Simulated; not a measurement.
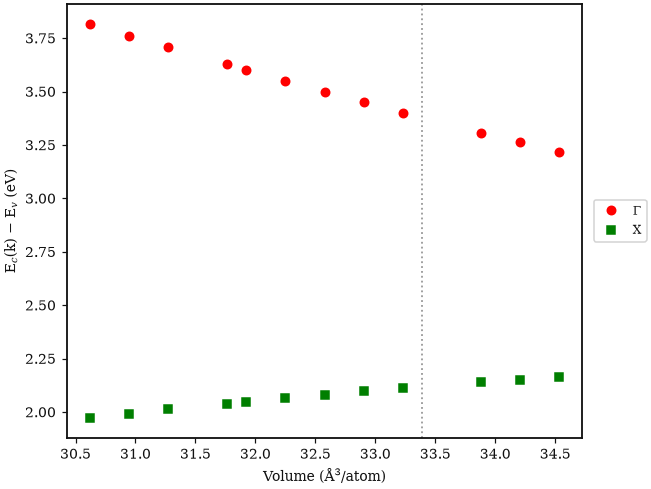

Lowest conduction level at Γ, counted from the valence-band top at Γ, and the lowest one over the whole k mesh, at X. One run is left out (dotted line).

System: rocksalt BaS, space group Fm-3m, 2 atoms in the primitive cell. The cell is scaled uniformly. Level of theory: PBEsol, built-in PAW set, no spin polarisation, no spin-orbit coupling, 8×8×8 k mesh, 420 eV cutoff, Fermi-Dirac smearing of 0.02 eV.

| volume | Γ (eV) | X (eV) | pressure (GPa) |
| --- | --- | --- | --- |
| 30.62 Å³/atom | 3.82 | 1.97 | 1.8 |
| 30.95 Å³/atom | 3.76 | 1.99 | 1.2 |
| 31.27 Å³/atom | 3.71 | 2.01 | 0.7 |
| 31.76 Å³/atom | 3.63 | 2.04 | 0.0 |
| 31.92 Å³/atom | 3.60 | 2.05 | −0.3 |
| 32.25 Å³/atom | 3.55 | 2.06 | −0.7 |
| 32.58 Å³/atom | 3.50 | 2.08 | −1.2 |
| 32.90 Å³/atom | 3.45 | 2.10 | −1.6 |
| 33.23 Å³/atom | 3.40 | 2.11 | −1.9 |
| 33.88 Å³/atom | 3.31 | 2.14 | −2.6 |
| 34.21 Å³/atom | 3.26 | 2.15 | −2.9 |
| 34.53 Å³/atom | 3.22 | 2.16 | −3.2 |

**What does the missing run, at 33.39 Å³/atom, give?**

Fits through the other points against the logarithm of the volume give 3.38 eV at Γ and 2.12 eV at X (straight lines). The run itself gives 3.38 and 2.12 eV, within 0.01 eV of the estimates.

**What are the deformation potentials dE/d ln V?**

Straight lines against ln V have slopes of −5.0 eV at Γ and +1.6 eV at X.

The PAW data sets were made with another functional. Spin-orbit coupling is left out, which matters for Ba. LDA, GGA and most meta-GGA functionals understate gaps.

Run times: 13 timed runs behind this (inputs of 2 atoms) took 3.5 to 15 s of wall time each (median 3.7 s), on one thread of Arm Neoverse V1. Launch command: `dft run input.yaml --threads 1 --pin off --max-ram 3072MiB --backend cpu --events-out ev --progress --plain --runs-dir out`. The hosts were shared, and the program was a development build.
